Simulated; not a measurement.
# Energy of WS2 along a shift of atoms along one path

System: WS2 (6 atoms in the cell).
Method: DFT r2SCAN, scalar-relativistic, plane waves, PAW, no spin polarisation.

The 6 runs differ only in the geometry, by a shift of atoms along one path in a fixed cell. The shift s is measured from run 4: S6 moves along the Cartesian direction (0.00, 0.00, 1.00), and S3, S4 and S5 with it in fixed proportion. The structure derives from a Materials Project entry.

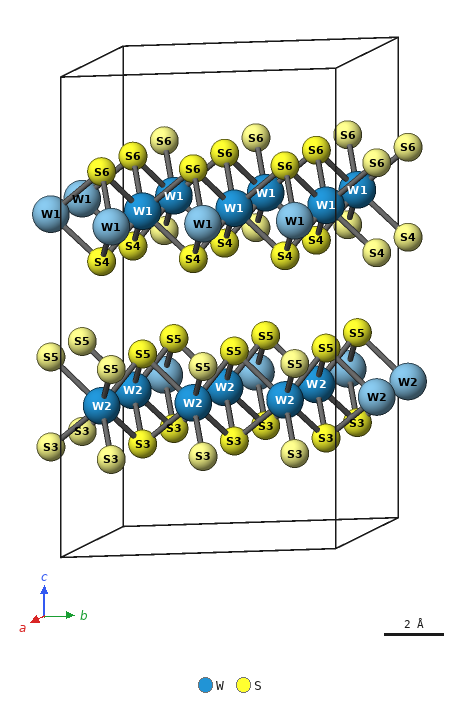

Figure 1. The structure of run 4 (ball-and-stick view of the 2 × 3 repeat of the cell, with the vacuum cut short, seen slightly off an axis; neighbours outside the cell are drawn fainter; atoms are numbered from 1 in the order of the input). An atom can appear more than once, as a periodic image.

## Input of run 4
```yaml
crystal:
  lattice:
    - [3.1814117282, 0.0, 0.0]
    - [-1.5907058641, 2.7551833765, 0.0]
    - [0.0, 0.0, 23.6881463475]
  atoms:
    - { symbol: W, position: [0.3333333333, 0.6666666667, 0.6379434935] }
    - { symbol: W, position: [0.6666666667, 0.3333333333, 0.3620565065] }
    - { symbol: S, position: [0.3333333333, 0.6666666667, 0.2972978899] }
    - { symbol: S, position: [0.6666666667, 0.3333333333, 0.5731592025] }
    - { symbol: S, position: [0.3333333333, 0.6666666667, 0.4289515579] }
    - { symbol: S, position: [0.6666666667, 0.3333333333, 0.7048128705] }
basis:
  ecutwfc: 500
kpoints:
  mp_grid: { grid: [12, 12, 2] }
hamiltonian:
  xc: r2scan
scf:
  occupations: { method: gaussian, width: 0.05 }
output:
  forces: true
  stress: true
  eigenvalues: true
```

Command:
```bash
dft run input.yaml --threads 1 --pin off --max-ram 2560MiB --backend cpu --events-out ev --progress --plain --runs-dir out
```

Run 2 differs from it as follows:
```diff
-    - { symbol: S, position: [0.3333333333, 0.6666666667, 0.2972978899] }
-    - { symbol: S, position: [0.6666666667, 0.3333333333, 0.5731592025] }
-    - { symbol: S, position: [0.3333333333, 0.6666666667, 0.4289515579] }
-    - { symbol: S, position: [0.6666666667, 0.3333333333, 0.7048128705] }
+    - { symbol: S, position: [0.3333333333, 0.6666666667, 0.2941317494] }
+    - { symbol: S, position: [0.6666666667, 0.3333333333, 0.569993062] }
+    - { symbol: S, position: [0.3333333333, 0.6666666667, 0.4257854174] }
+    - { symbol: S, position: [0.6666666667, 0.3333333333, 0.70164673] }
```

## Results, with one run withheld

| run | shift s of S6 (Å) | free energy per atom, from the lowest run given (meV) | pressure (GPa) | gap on the mesh (eV) | force along the path (eV/Å) |
| --- | --- | --- | --- | --- | --- |
| 1 | −0.1250 | 54.69 | 0.51 | 1.36 | 6.643 |
| 2 | −0.0750 | ? | ? | ? | ? |
| 3 | −0.0125 | 0.00 | 0.00 | 1.57 | −0.836 |
| 4 | 0.0000 | 2.61 | 0.03 | 1.56 | −1.672 |
| 5 | 0.0375 | 20.88 | 0.20 | 1.49 | −4.170 |
| 6 | 0.0500 | 30.43 | 0.28 | 1.45 | −4.998 |

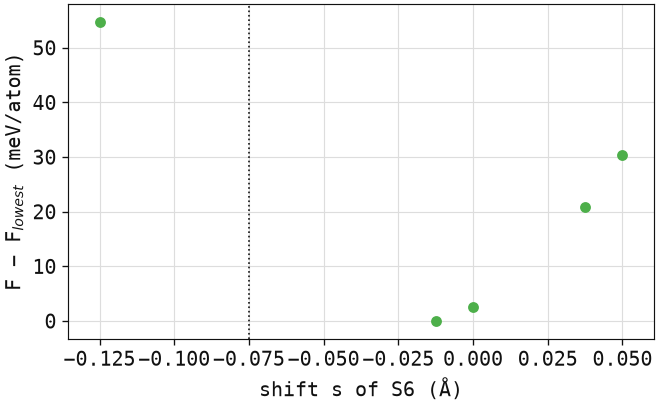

Figure 2. Free energy per atom of the runs given; the dotted line marks run 2.

Estimate the energy of run 2 from the others.

A cubic polynomial in the coordinate, fitted to the 5 runs given, misses them by under 0.01 meV per atom. With x = s + 0.0100, it reads F = 0.38168 + 167.7 x + 5556.6 x² − 71.27 x³ (meV per atom). At run 2 it gives 12.98 meV per atom, and the run itself gives 13.05. The slope of the fit gives a force −dF/ds of 3.333 eV/Å along the path (summed over the atoms that move), and the printed forces give 3.339 eV/Å. The fit has its minimum at s = −0.0251 Å. The gap on the mesh lies between 1.36 eV (run 1) and 1.57 eV (run 3); run 2 has 1.52 eV. These are gaps of this functional on this mesh, which can miss the band edges; they aren't the measured gap.

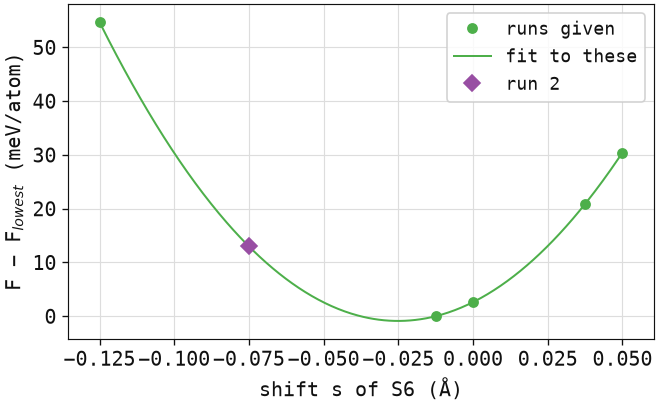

Figure 3. The fit and the withheld run.

## Output, shortened to warnings, some set-up lines, iterations and results (run 2)
```
Basis set: ecut = 500 eV, 5265 PW (Γ), exchange–correlation on 96×96×720 points (64 copies of the dense FFT grid, shifted against one another)
Symmetry: 6 space group operations
k-points: 38 of 288 (time reversal used)
Initial density: superposition of atomic densities (neutral atoms: chi_scale 0, normalization atom), corrected by the library's trained network
[...]
SCF iter   1: F=—  HF=-24423.041913 eV  |F-HF|=—  |Δ(HF+E_count)|=         —  Δρ=5.95e-3  dr2=8.35e-2  dr2_τ=1.70e-1  ethr=1.77e-3  ⟨swp⟩=8.1  Hψ=6350  notcnv=0
SCF iter   2: F=—  HF=-24423.229428 eV  |F-HF|=—  |Δ(HF+E_count)|=   1.88e-1  Δρ=6.35e-3  dr2=4.38e-1  dr2_τ=1.27e-2  ethr=1.61e-4  ⟨swp⟩=4.4  Hψ=3306  notcnv=0  defer=62
SCF iter   3: F=—  HF=-24423.184517 eV  |F-HF|=—  |Δ(HF+E_count)|=   4.49e-2  Δρ=3.03e-3  dr2=7.89e-2  dr2_τ=1.09e-3  ethr=1.61e-4  ⟨swp⟩=4.1  Hψ=3048  notcnv=0  defer=68
SCF iter   4: F=—  HF=-24423.182111 eV  |F-HF|=—  |Δ(HF+E_count)|=   2.41e-3  Δρ=2.34e-3  dr2=2.94e-2  dr2_τ=1.27e-3  ethr=1.52e-4  ⟨swp⟩=2.9  Hψ=1947  notcnv=0  defer=32
SCF iter   5: F=—  HF=-24423.182376 eV  |F-HF|=—  |Δ(HF+E_count)|=   2.65e-4  Δρ=1.12e-3  dr2=3.62e-3  dr2_τ=1.37e-4  ethr=5.65e-5  ⟨swp⟩=2.1  Hψ=1494  notcnv=0  defer=32
SCF iter   6: F=—  HF=-24423.183365 eV  |F-HF|=—  |Δ(HF+E_count)|=   9.89e-4  Δρ=4.44e-4  dr2=1.53e-3  dr2_τ=4.06e-5  ethr=6.96e-6  ⟨swp⟩=2.6  Hψ=1822  notcnv=0  defer=32
SCF iter   7: F=—  HF=-24423.183357 eV  |F-HF|=—  |Δ(HF+E_count)|=   7.78e-6  Δρ=1.29e-4  dr2=5.36e-5  dr2_τ=1.34e-6  ethr=2.95e-6  ⟨swp⟩=2.1  Hψ=1608  notcnv=0  defer=32
SCF iter   8: F=—  HF=-24423.183408 eV  |F-HF|=—  |Δ(HF+E_count)|=   5.13e-5  Δρ=7.46e-5  dr2=2.18e-5  dr2_τ=7.70e-7  ethr=1.03e-7  ⟨swp⟩=2.9  Hψ=2459  notcnv=0  defer=32
SCF iter   9: F=—  HF=-24423.183411 eV  |F-HF|=—  |Δ(HF+E_count)|=   2.06e-6  Δρ=4.19e-5  dr2=7.76e-6  dr2_τ=2.72e-7  ethr=4.19e-8  ⟨swp⟩=2.0  Hψ=1617  notcnv=0  defer=32
SCF iter  10: F=—  HF=-24423.183409 eV  |F-HF|=—  |Δ(HF+E_count)|=   1.09e-6  Δρ=1.27e-5  dr2=2.15e-7  dr2_τ=2.05e-8  ethr=1.49e-8  ⟨swp⟩=2.0  Hψ=1659  notcnv=0  defer=32
SCF iter  11: F=-24423.183411 eV  HF=-24423.183411 eV  |F-HF|=1.91e-7  |Δ(HF+E_count)|=   1.27e-6  Δρ=6.07e-6  dr2=4.97e-8  dr2_τ=4.67e-9  ethr=1.92e-10  ⟨swp⟩=12.9  Hψ=6688  …
SCF 1 converged in 11 iterations: F = -24423.183411 eV  dr2 = 4.97e-8
SCF converged after 11 iterations
Free energy (F): -24423.183411 eV
Harris-Foulkes:  -24423.183411 eV  (|F-HF|=1.91e-7)
Internal energy: -24423.183411 eV  (E = F + TS)
E sigma→0 (E₀):  -24423.183411 eV
Fermi energy:    3.823658 eV
--- Per-component energies (eV) ---
  E_band       = -840.031626
  E_kinetic    = 1332.805030
  E_local      = -30497.201863  (includes V_loc(G=0)·N_el)
  E_nonlocal   = 115.477960
  E_hartree    = 14675.510709
  E_xc         = -866.311495
  E_vxc        = -899.778013  (∫ρ·V_xc dr)
  E_paw        = -19624.389840  (= ΣΔE_a)
  E_vpaw       = -287.172192  (= ΣTr[D̂ρ^β])
  E_aug_tail   = -0.000094  (compensation charges beyond the density's cutoff)
  E_vtau       = 44.811311  (kinetic-family band-sum trace: ∫τ·v_τ [+ j·A + Jᵃ·Aᵃ] dr)
  E_ewald      = 10442.541146
  E_core_change = -1.614965  (= ΣΔE_core)
  E_smearing   = -0.000000  (= −TS)
  E_closure    = -0.000000  (closes the sum)
  Σ components = -24423.183411   (vs F -24423.183411, Δ=0.00e0)
--- Forces (eV/Å), atoms counted from 1 ---
  atom   1  W     -0.00000000     0.00000000    -1.66921975
  atom   2  W     -0.00000000    -0.00000000    -1.66973626
  atom   3  S      0.00000000     0.00000000     0.79325792
  atom   4  S      0.00000000    -0.00000000     0.78782505
  atom   5  S      0.00000000     0.00000000     0.87724284
  atom   6  S      0.00000000     0.00000000     0.88078734
  max |Σ_I F_I| component: 1.57e-4 eV/Å
--- Stress (GPa, compression-positive) ---
        0.146519       0.000000      -0.000000
        0.000000       0.146519       0.000000
       -0.000000       0.000000       0.080585
  P = ⅓ Tr σ = 0.1245 GPa (1.245 kbar)
```

Notes: Spin–orbit coupling is left out, which matters for W.

Timing: 6 timed runs behind this (r2SCAN single point; inputs of 6 atoms) needed 42 to 45 s of wall time each (median 44 s), on one thread of Intel Xeon at 2.7 GHz. The hosts were shared, and the program was a development build.
